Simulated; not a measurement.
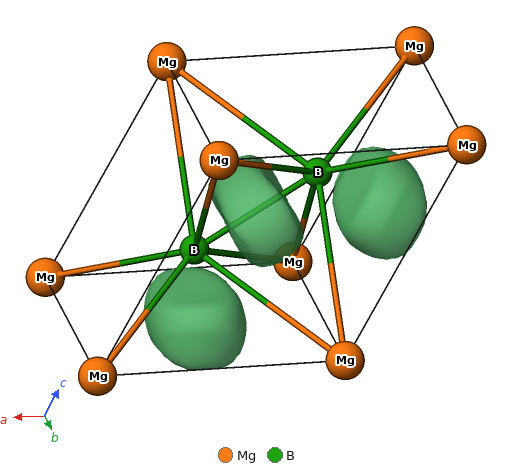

Figure 1: MgB2. Isosurface of the electron localisation function at 0.7 (green), seen at an oblique angle. Only the valence region is drawn (cores and ρ < 0.01 e/Å³ removed). Sticks mark near contacts.

Space group P2/m.

Computed with Kohn-Sham DFT of a periodic cell, PBE, built-in PAW.

Core electrons are frozen (PAW), and the valence fields are smoothed inside the atomic spheres.

Input file:

```
crystal:
  lattice:
    - [3.085, 0.03085, 0.0]
    - [-1.5157831163, 2.6562633707, 0.0]
    - [0.0, 0.0, 3.523]
  atoms:
    - { symbol: Mg, position: [0.0, 0.0, 0.0] }
    - { symbol: B, position: [0.6666666667, 0.3333333333, 0.5] }
    - { symbol: B, position: [0.3333333333, 0.6666666667, 0.5] }
hamiltonian:
  xc: pbe
  pseudopotentials: { kind: paw }
kpoints:
  mp_grid: { grid: [8, 8, 6] }
scf:
  occupations: { method: fermi_dirac, width: 0.05 }
output:
  forces: true
  stress: true
  eigenvalues: true
  write_density: true
  write_potential: true
  elf: true
  volumetric_format: npy
```

Run with:

```sh
dft run input.yaml --threads 2 --pin off --max-ram 5632MiB --backend cpu --events-out ev --progress --plain --runs-dir out
```

Below, planes, directions and counts refer to the conventional cell (a = 3.06 Å, b = 3.52 Å, c = 3.09 Å, α = 90.00°, β = 119.14°, γ = 90.00°).

**Where are the electrons localised?**

At this value the surface marks out three regions between bonded B–B atoms, counted in one cell of 3 atoms. Regions shared between cells count once.

Values along some short contacts:
B–B (1.77 Å): the ELF peaks at about 0.90 between the atoms. Mg–B (2.49 Å): the ELF peaks at about 0.60 in the valence shell of B, 0.9 Å from its nucleus, and is about 0.40 at the midpoint.

**Metal or insulator at this level of theory?**

It is metallic or semimetallic at this level of theory: no gap opens.

Run time: the PBE single point behind this (3 atoms in its input) needed 1.8 s of wall time on 2 threads of Arm Neoverse V1, with a peak memory of 0.32 GiB. The host was shared with other jobs. The program was a development build.
